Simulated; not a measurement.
Ti$_{9}$VO$_{20}$ (cell with a defect)

```
V Ti O
1.0
    -1.89960   -5.69880    4.84887
    -5.69880    1.89960   -4.84887
     5.69880   -1.89960   -4.84887
V Ti O
1 9 20
Cartesian
  -1.8996 -1.8996 -4.8489
  3.7924 -7.5839 -0.0092
  1.8851 -1.9064 -4.8397
  -3.7924 -3.8137 -0.0092
  0.0145 -3.7924 0.0092
  1.8796 -3.7941 -2.4128
  -1.8945 0.0200 -2.4361
  0.0200 -1.9047 -7.2616
  0.0000 -5.6988 2.4244
  -1.9047 -3.8192 -2.4361
  1.8983 -3.7961 -0.4024
  3.7923 -1.9080 -5.2926
  0.0013 -1.9027 -5.2512
  -5.6988 -3.7992 -0.4297
  -1.8927 -3.7908 -0.4438
  -1.8996 -1.8996 -2.9388
  -1.9147 -5.6902 -2.8387
  1.9301 -1.9039 -2.8363
  1.9147 -5.7074 -2.8387
  -5.7293 -1.8953 -2.8363
  1.9080 -3.8061 -4.4051
  -1.8965 0.0013 -4.4465
  -0.0084 -1.8927 0.4438
  0.0000 -5.6988 0.4297
  -1.9027 -3.8005 -4.4465
  -3.7949 -3.7687 -2.0126
  -1.8996 -1.8996 -6.7589
  0.0086 -3.7841 -2.0102
  -3.8078 -0.0151 -2.0102
  -0.0043 -0.0305 -2.0126
```

Spin-polarised.

The calculation used an electronic-structure code, DFT PBE, scalar-relativistic, plane waves, PAW.

Core electrons are frozen (PAW), and the valence fields are smoothed inside the atomic spheres.

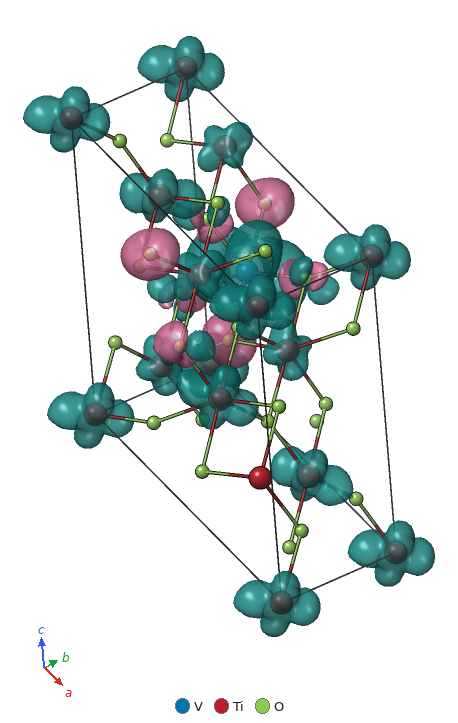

Figure 1. Isosurfaces of the magnetisation density (up minus down) at +0.006 (teal) and −0.006 e/Å³ (pink), seen slightly off an axis. Sticks mark near contacts.

Question: Describe the spin distribution.

Answer: The spin density sits on V: +0.7 μB in one cell of 30 atoms: a single local moment. The cell of the calculation (30 atoms) carries 1.0 μB of net spin moment.

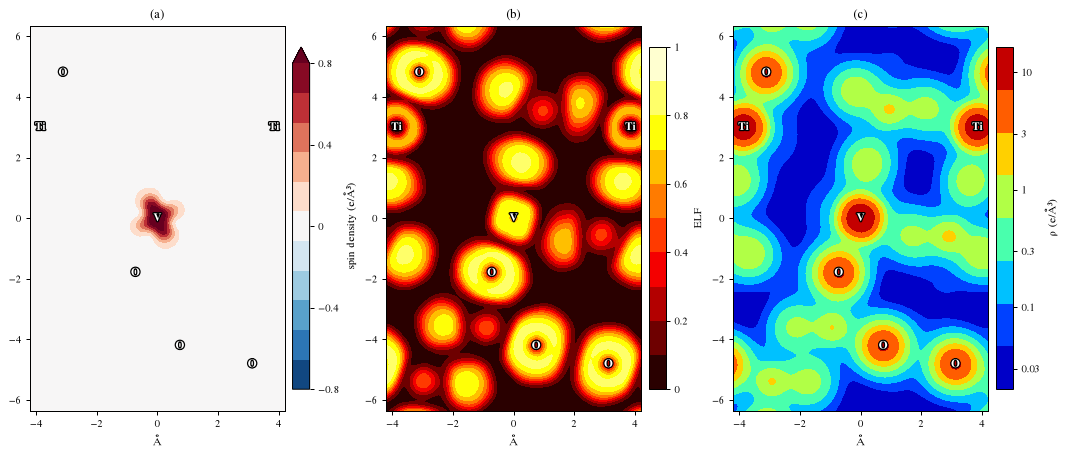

Figure 2. (a) spin density; (b) electron localisation function; (c) valence electron density on the (011) plane of the calculation cell.

Question: What do the fields say about this system?

Answer: Atoms in the plane: V, Ti and O.
Atoms just off the plane (Ti, 0.7 Å away and O, 0.7 Å away) can leave unmarked features too.
Ti–O (1.95 Å): ρ at the midpoint is about 0.72 e/Å³; the ELF peaks at about 0.85 in the valence shell of O, 0.6 Å from its nucleus, and is about 0.20 at the midpoint; no localised pair shows between them.
Between the atoms the lowest density in this plane is 0.02 e/Å³.
The features right at V and Ti lie inside the PAW spheres, where the map follows smoothed inner orbitals and isn't to be read closely.

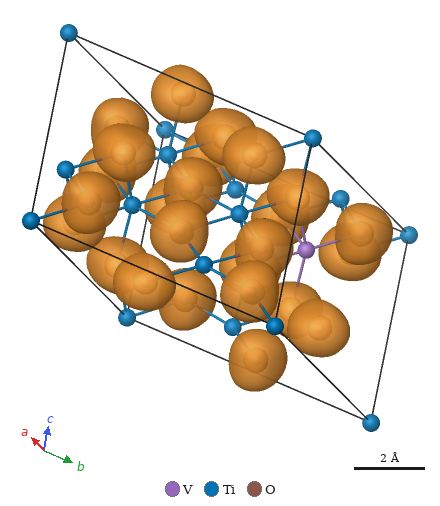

Figure 3. Isosurface of the electron localisation function at 0.7 (orange), seen at an oblique angle. Only the valence region is drawn (cores and ρ < 0.01 e/Å³ removed). Sticks mark near contacts.

Question: Identify the bonds, lone pairs and shells in this picture.

Answer: At this value the surface marks out 20 regions wrapped around O (the valence shell of each), counted in one cell of 30 atoms. Regions shared between cells count once.


V–O (1.91 Å): the ELF peaks at about 0.80 in the valence shell of O, 0.6 Å from its nucleus, and is about 0.25 at the midpoint (no localised pair shows between them). Ti–O (1.91 Å): the ELF peaks at about 0.85 in the valence shell of O, 0.6 Å from its nucleus, and is about 0.25 at the midpoint: no localised pair shows between them.

Question: Does the calculation give a band gap?

Answer: It is gapped, with a Kohn–Sham gap of 0.26 eV on the k-point mesh (the band edges may lie off the mesh, which would make the gap smaller).

The PBE relaxation behind this (30 atoms in its input) took 67 s of wall time on 8 threads of Arm Neoverse V1, with a peak memory of 1.7 GiB. Launch command: `dft run input.yaml --threads 8 --pin off --max-ram 16384MiB --backend cpu --events-out ev --progress --plain --runs-dir out`. The host was shared, so the time is rough. The program was a development build.
